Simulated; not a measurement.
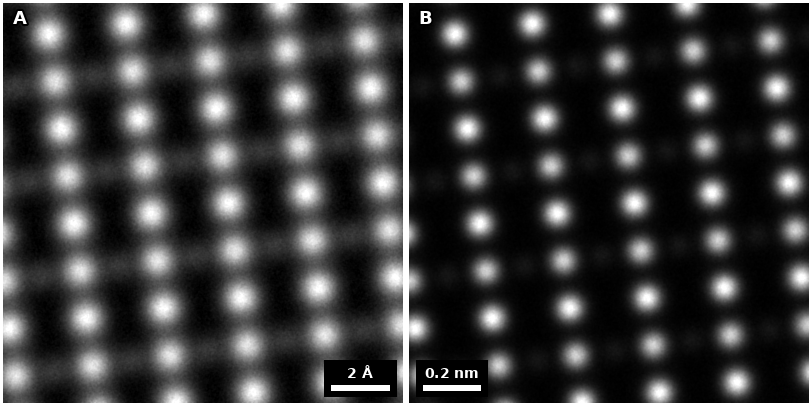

Two simulated images of the same area of Ca3PN (Pm-3m, No. 221) along [211], with a probe of 0.72 Å. One is incoherent Z contrast (Z^1.8 per atom), the other the projected potential of neutral atoms blurred by the probe (iDPC-like, thin sample). Brightness is counted from the darkest point of the image. Shot noise was added. Structure: a calculation's input that goes back to an entry of the Crystallography Open Database (an earlier step may have relaxed or displaced it).

**Which panel is which, and how can one tell?**

B is the Z-contrast image and A the potential image. The columns of 1 N per repeat reach about 7 % of the brightest peak (2 Ca) in B but about 20 % in A, mainly since the potential grows much more slowly with atomic number.

Timing: the run behind this (5 atoms in its input) took 26 s of wall time on 2 threads (processor not recorded). The program was a development build.
